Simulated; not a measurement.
Read the following structure.

```
B N
1.0
     2.48860    0.00000    0.00000
    -1.24430    2.15519    0.00000
     0.00000    0.00000    9.66910
B N
3 3
Direct
  0.66667 0.33333 0.33299
  0.33333 0.66667 0.66632
  0.00000 0.00000 0.99966
  0.00000 0.00000 0.33261
  0.66667 0.33333 0.66594
  0.33333 0.66667 0.99927
```

### Before looking at a picture, describe the arrangement of atoms.

Composition: BN. The structure has R3m (No. 160) symmetry and a rhombohedral (trigonal R) lattice. Counting shared atoms by their share gives 3 B, 3 N, or 6 atoms. Around each B lie three N in a trigonal planar arrangement at 1.44 Å. About every N there are three B in a trigonal planar arrangement at 1.44 Å. The contacts within bonding distance build BN layers parallel to (001).

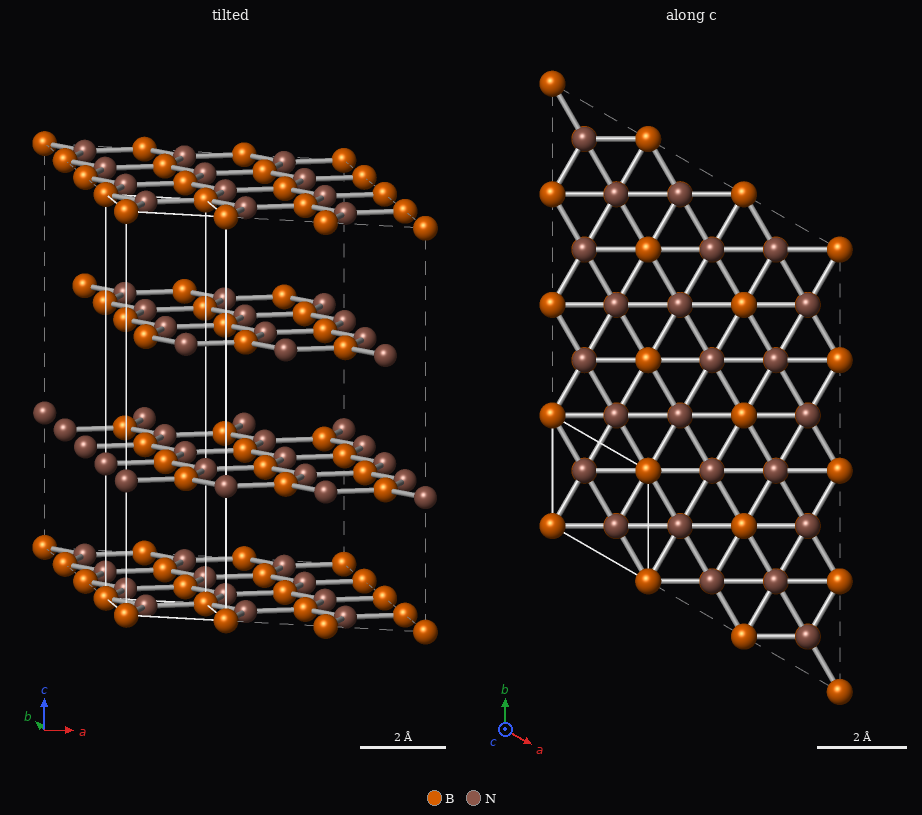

The image is a ball-and-stick drawing of a crystal, viewed slightly off an axis and along the c axis. Shown are 3×4×1 repeats of the conventional unit cell, one of them outlined in solid lines.

The initial geometry was a structure listed in the Materials Project. Earlier steps of the study may have refined or changed the cell and positions. A calculation with the program used it as input.

The LDA phonon run behind this took 84 s (wall time) on one thread of Intel Xeon Platinum 8259CL (Skylake/Cascade Lake), with a peak memory of 0.71 GiB. The command was `dft run input.yaml --threads 1 --pin off --max-ram 3072MiB --backend cpu --events-out ev --progress --plain --runs-dir out`. The host was shared, so the time is rough. The program was a development build.
